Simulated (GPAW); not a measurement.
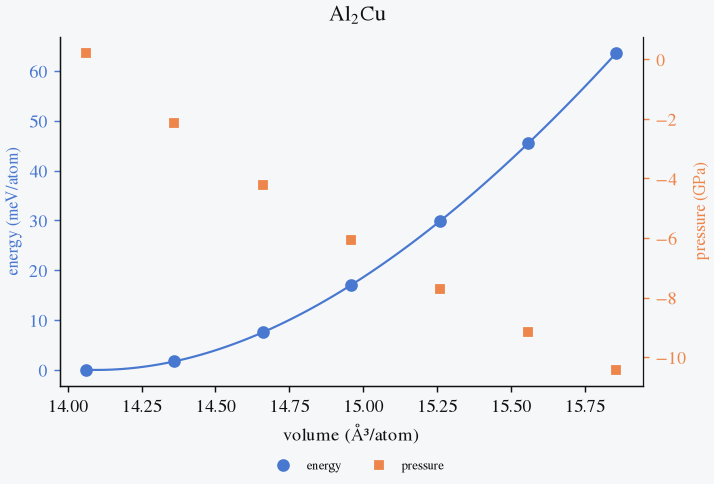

Computed with GPAW 26.7.0: PAW DFT in plane waves, on a grid or in atomic orbitals, no spin polarisation; energies at scaled volumes of the given cell, shape and fractions fixed, counted from the fit's minimum, third-order Birch-Murnaghan fit. Level: LDA.

- k mesh: 6×6×6
- occupations: Fermi–Dirac
- smearing width: 0.05 eV
- potentials: GPAW PAW data sets (gpaw data 1.2.1)
- wave cutoff: 600 eV
- program settings: basis pw

Cell as given: a = 4.935 Å, b = 4.935 Å, c = 4.935 Å, α = 104.13°, β = 104.13°, γ = 120.77°; 6 atoms.

**Figure.** Energy and pressure against volume for Al₂Cu, space group I4/mcm (No. 140).

A third-order Birch–Murnaghan fit gives V0 = 14.10 Å³/atom, B0 = 116 GPa and B′ = 4.7. The energy rises from 0.03 meV/atom at volume 14.06 Å³/atom to 63.64 meV/atom at 15.86 Å³/atom. The pressure falls from 0.22 GPa at volume 14.06 Å³/atom to −10.43 GPa at 15.86 Å³/atom, and changes sign near 14.09 Å³/atom.

Note: the minimum lies near the end of the range; the atomic fractions, and in a volume scan the shape, are frozen while scaling, which makes layered, chain and framework solids too stiff.

Input file:
```
from ase import Atoms
from ase.eos import EquationOfState
from ase.io import Trajectory
from ase.units import GPa
from gpaw import GPAW, PW

atoms = Atoms(['Cu', 'Cu', 'Al', 'Al', 'Al', 'Al'],
              cell=[[-3.0335, 3.0335, 2.4385],
                    [3.0335, -3.0335, 2.4385],
                    [3.0335, 3.0335, -2.4385]],
              scaled_positions=[[0.25, 0.25, 0.0],
                                [0.75, 0.75, 0.0],
                                [0.3419, 0.1581, 0.5],
                                [0.8419, 0.3419, 0.1838],
                                [0.6581, 0.8419, 0.5],
                                [0.1581, 0.6581, 0.8162]],
              pbc=True)

traj = Trajectory('eos.traj', 'w')
volumes, energies = [], []
for x in [0.94, 0.96, 0.98, 1.0, 1.02, 1.04, 1.06]:
    a = atoms.copy()
    a.set_cell(atoms.cell * x**(1 / 3), scale_atoms=True)
    calc = GPAW(mode=PW(600),
                xc='LDA',
                kpts={'size': (6, 6, 6), 'gamma': True},
                occupations={'name': 'fermi-dirac', 'width': 0.05},
                nbands=35,
                convergence={'density': 1e-05, 'energy': 1e-05},
                maxiter=150,
                txt=f'eos-{x:.2f}.txt')
    a.calc = calc
    energies.append(a.get_potential_energy(force_consistent=True))
    volumes.append(a.get_volume())
    p = -a.get_stress()[:3].mean() / GPa
    calc.write(f'eos-{x:.2f}.gpw')
    traj.write(a)
    print(f'{x:.2f} {volumes[-1]:10.4f} A^3 {energies[-1]:14.6f} eV {p:9.3f} GPa', flush=True)

v0, e0, B = EquationOfState(volumes, energies, eos='birchmurnaghan').fit()
print(f'V0 = {v0:.4f} A^3, E0 = {e0:.6f} eV, B0 = {B / GPa:.2f} GPa')
```

Launched with:
```bash
OMP_NUM_THREADS=1 python run.py
```

Cost: the LDA equation of state behind this (6 atoms in its input) took 13 min on one thread of Arm Neoverse V1. The host was shared with other jobs.
